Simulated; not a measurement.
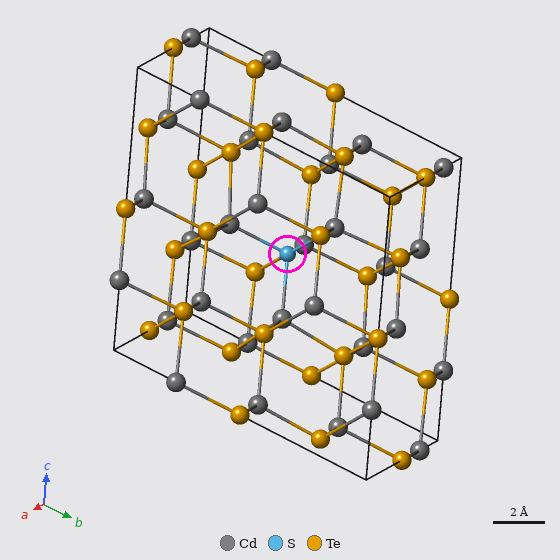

Drawn in the ball-and-stick manner and seen slightly off an axis. The supercell is drawn as a box. The host is CdTe, in a cell of 32 sites, and the cell is neutral. A ring marks the defect's site.

> Which defect is modelled here, and what are its neighbours?

Sulfur on a tellurium site (a substitutional impurity). It is bonded to four Cd in a tetrahedral arrangement at about 2.6 Å.

The atoms were relaxed in the host's cell with DFT PBE, scalar-relativistic, plane waves, PAW.

Timing: the PBE relaxation behind this (32 atoms in its input) took 97 s on 8 threads of Arm Neoverse V1, with a peak memory of 3.8 GiB. The machine was shared with other jobs. The program was a development build.
